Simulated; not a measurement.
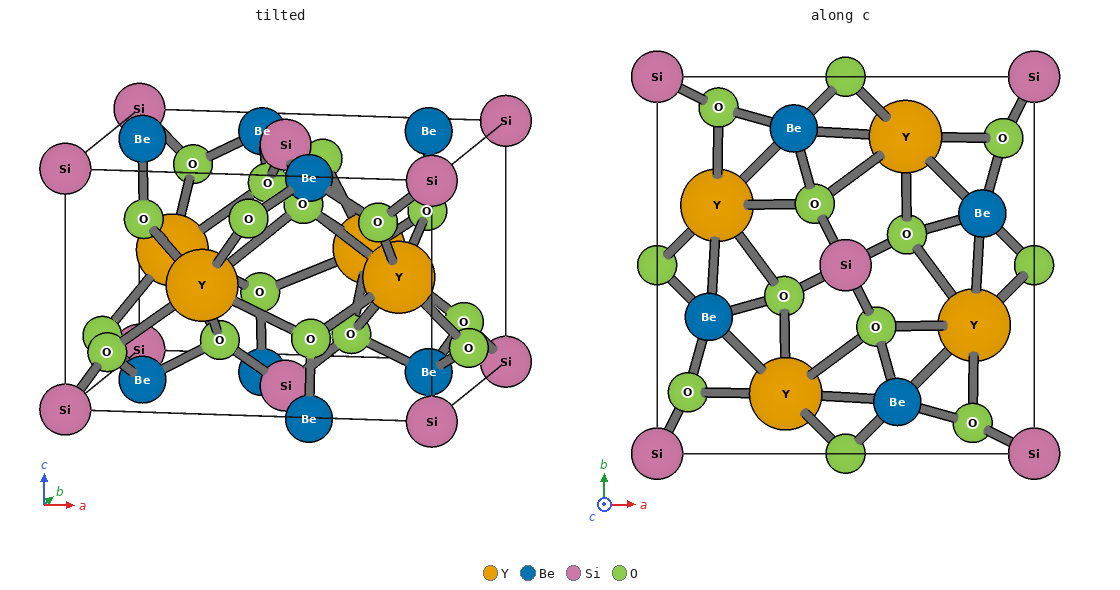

Structure drawing (ball-and-stick), viewed slightly off an axis and along the c axis. The conventional unit cell is drawn as a box.

Lattice: a = 7.28 Å, b = 7.28 Å, c = 4.75 Å, α = 90.00°, β = 90.00°, γ = 90.00°.

**What is the chemical formula?**

Y$_{2}$Be$_{2}$SiO$_{7}$. The cell holds 4 Y, 4 Be, 2 Si, 14 O, counting shared atoms by their share.

**What kind of network do the bonds form?**

The bonds build a three-dimensional framework.

It goes back to a structure as deposited in the Crystallography Open Database. The atoms were relaxed in a fixed cell with DFT, PBE, plane-wave PAW, scalar-relativistic.

Timing: the run behind this (24 atoms in its input) took 41 s (wall time) on one thread of Intel Xeon 6975P-C (Granite Rapids). The host was shared with other jobs. The program was a development build.
